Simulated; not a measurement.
```
CELL_PARAMETERS angstrom
3.92837 0.00000 0.00000
-1.96418 3.40207 0.00000
0.00000 0.00000 19.83644
ATOMIC_POSITIONS crystal
Al 0.00000 0.00000 0.99944
Al 0.66667 0.33333 0.33277
Al 0.33333 0.66667 0.66610
Ga 0.33333 0.66667 0.16578
Ga 0.00000 0.00000 0.49912
Ga 0.66667 0.33333 0.83245
As 0.66667 0.33333 0.20898
As 0.33333 0.66667 0.04246
As 0.33333 0.66667 0.54232
As 0.00000 0.00000 0.37579
As 0.00000 0.00000 0.87565
As 0.66667 0.33333 0.70913
```

Space group R3m; a structure from a database of computed crystals, not necessarily the ambient phase; changed on purpose from its base cell (biaxial strain in the a-b plane, c and atoms relaxed: -2.0 %); computed pressure about 2 GPa in this cell.

Theory: DFT PBEsol, scalar-relativistic, plane waves, PAW.

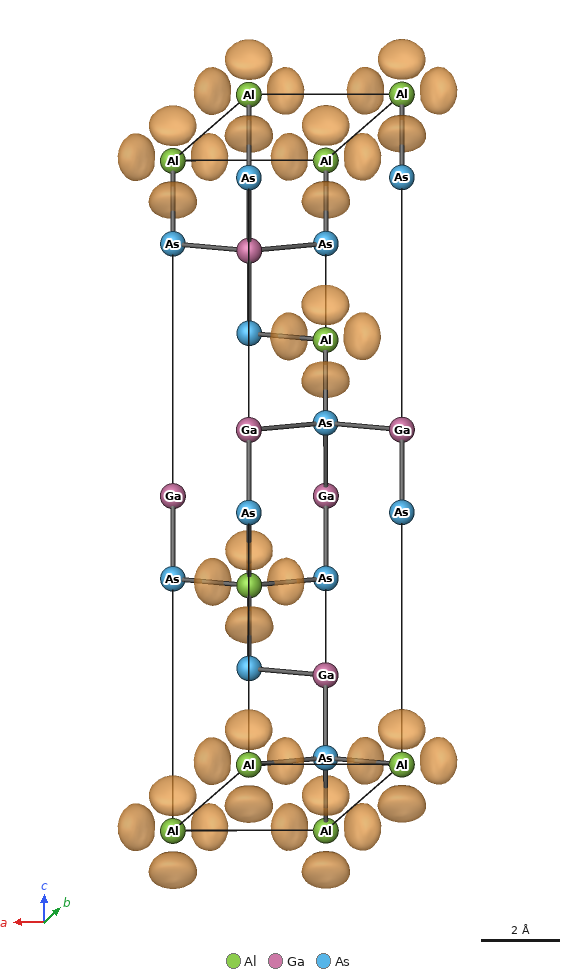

AlGaAs2. Isosurface of the electron localisation function at 0.8 (orange), seen at an oblique angle. Only the valence region is drawn (cores and ρ < 0.01 e/Å³ removed). Sticks mark near contacts.

Core electrons are frozen (PAW), and the valence fields are smoothed inside the atomic spheres.

**Identify the bonds, lone pairs and shells in this picture.**

At this value the surface marks out twelve regions between bonded Al–As atoms (shared pairs), counted in one cell of 12 atoms. Any copies at cell faces, edges or corners count once.

Values along the shortest contacts:
Al–As (2.42 Å): the ELF peaks at about 0.90 between the atoms: a covalent bond. Ga–As (2.42 Å): the ELF peaks at about 0.80 between the atoms; a shared electron pair.

Timing: the PBEsol cell relaxation behind this (12 atoms in its input) took 3.9 min of wall time on one thread of Intel Xeon 6975P-C (Granite Rapids), with a peak memory of 0.93 GiB. Launch command: `dft run input.yaml --threads 1 --pin off --max-ram 2560MiB --backend cpu --events-out ev --progress --plain --runs-dir out`. The host was shared, so the time is rough. The program was a development build.
